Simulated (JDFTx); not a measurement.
**Ti: 7 runs along one coordinate**

System: Ti (3 atoms in the cell).
Method: Kohn-Sham DFT of a periodic cell, PBE, PseudoDojo-SR-PBE-0.5-standard, no spin polarisation (JDFTx 1.7.0 (patched build)).

The 7 runs differ only in the geometry, by an even scaling of the cell at fixed fractional positions. The structure derives from a Materials Project entry.

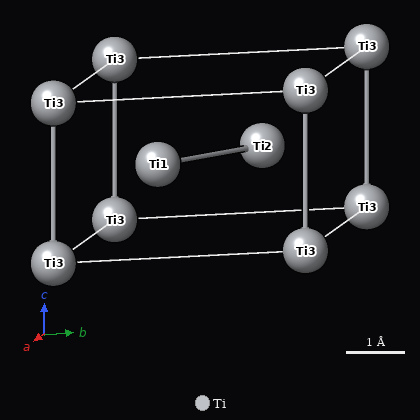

Figure 1. The structure of run 4 (ball-and-stick view of the cell of the calculation, seen slightly off an axis; atoms are numbered from 1 in the order of the input).

### Input of run 4
```
lattice \
    8.6310875383    -4.3155437692     0.0000000000 \
    0.0000000000     7.4747410705     0.0000000000 \
    0.0000000000     0.0000000000     5.3408276316
coords-type Lattice
ion Ti     0.6666666667     0.3333333333     0.5000000000 1
ion Ti     0.3333333333     0.6666666667     0.5000000000 1
ion Ti     0.0000000000     0.0000000000     0.0000000000 1

ion-species pseudo/Ti.upf
elec-cutoff 42 336
elec-ex-corr gga-PBE
kpoint-folding 7 7 9
elec-smearing Fermi 0.0018374661
elec-n-bands 25
electronic-SCF nIterations 100 energyDiffThreshold 1e-09
electronic-minimize nIterations 30 energyDiffThreshold 1e-7
forces-output-coords Cartesian

dump-name run.$VAR
dump End Ecomponents EigStats BandEigs Kpoints Forces Stress
```

Command:
```bash
jdftx -c 1 -i Ti.in -o Ti.out
```

Run 5 differs from it as follows:
```diff
-    8.6310875383    -4.3155437692     0.0000000000 \
-    0.0000000000     7.4747410705     0.0000000000 \
-    0.0000000000     0.0000000000     5.3408276316
+    8.6882487244    -4.3441243622     0.0000000000 \
+    0.0000000000     7.5242441097     0.0000000000 \
+    0.0000000000     0.0000000000     5.3761983817
```

### Results, with one run withheld

```csv
run,volume per atom (Å³),"free energy per atom, from the lowest run given (meV)",pressure (GPa)
1,15.999,30.18,8.90
2,16.339,14.39,5.99
3,16.679,4.50,3.34
4,17.020,0.00,0.91
5,17.360,?,?
6,17.701,5.31,−3.31
7,18.041,14.30,−5.15
```

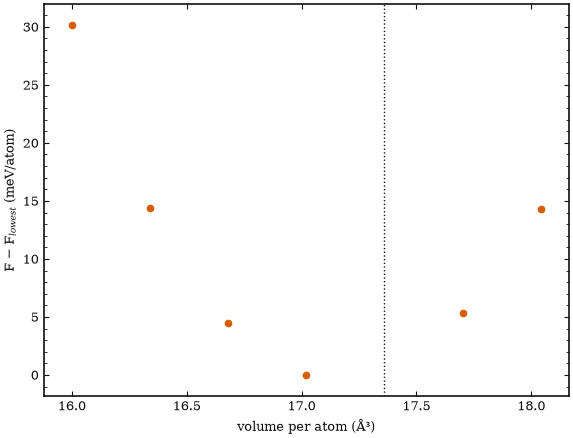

Figure 2. Free energy per atom of the runs given; the dotted line marks run 5.

Estimate the energy of run 5 from the others.

A cubic polynomial in V^(−2/3) (the Birch–Murnaghan form), fitted to the 6 runs given, misses them by at most 0.01 meV per atom. With x = V^(−2/3) − 0.15162 Å⁻², it reads F = 0.60878 + 1555.9 x + 5.9576e+05 x² − 7.2858e+05 x³ (meV per atom). At run 5 it gives 0.41 meV per atom, and the run itself gives 0.41. The slope of the fit gives a pressure −dF/dV of −1.28 GPa there, and the run prints −1.29 GPa. The fit has its minimum at 17.159 Å³ per atom, where V d²F/dV² gives 112 GPa. Cell shape and fractional positions are held, so this is the stiffness under even scaling; the relaxed bulk modulus wasn't computed.

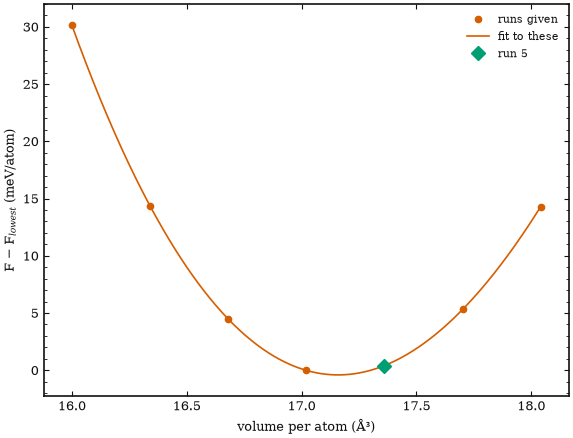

Figure 3. The fit and the withheld run.

### Some lines of the output (run 5)
```
[...]
elec-smearing Fermi 0.00183747
unit cell volume = 351.456
     Etot =     -174.9404896306227783
        F =     -174.9412979674691826
	HOMO-LUMO gap: +0.001214
	Optical gap  : +0.006039 at state 16 ( [ +0.000000 +0.428571 +0.111111 ] spin 0 )
```

Run times: 7 timed runs behind this (PBE equation of state; inputs of 3 atoms) took 4.8 to 5.8 min of wall time each (median 5.2 min), on one thread of AMD EPYC 7R13 (Zen 3). The hosts were shared with other jobs, which can slow a run.
